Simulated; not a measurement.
```
Mn Al Ge
1.0
     3.88827    0.00000    0.00000
     0.00000    3.88827    0.00000
     0.00000    0.00000    5.87804
Mn Al Ge
2 2 2
Cartesian
  0.0000 0.0000 0.0000
  1.9441 1.9441 0.0000
  1.9441 0.0000 4.1543
  0.0000 1.9441 1.7237
  1.9441 0.0000 1.6059
  0.0000 1.9441 4.2721
```

Space group P4/nmm; changed on purpose from its base cell (volume × 1.03, shape and atoms relaxed); computed pressure about −4 GPa in this cell; spin-polarised.

All numbers below come from DFT PBEsol, scalar-relativistic, plane waves, PAW.

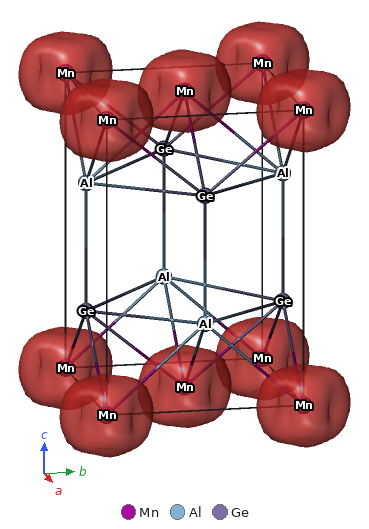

MnAlGe. Isosurface of the magnetisation density (up minus down) at +0.15 e/Å³ (red), seen slightly off an axis. Sticks mark near contacts.

In a PAW calculation such maps are meaningful between the atoms, not at the nuclei.

> Which atoms carry the moments, and with what signs?

The largest spin moments sit on Mn: +1.8 μB (×2) in one cell of 6 atoms: parallel moments (a ferromagnetic arrangement) in this solution. The cell of the calculation (6 atoms) carries 3.6 μB of net spin moment.

Timing: a run of the PBEsol fixed-volume relaxation behind this (6 atoms in its input) took 5.7 min of wall time on one thread of Arm Neoverse N1, with a peak memory of 0.7 GiB. The host was shared, so the time is rough. The program was a development build.
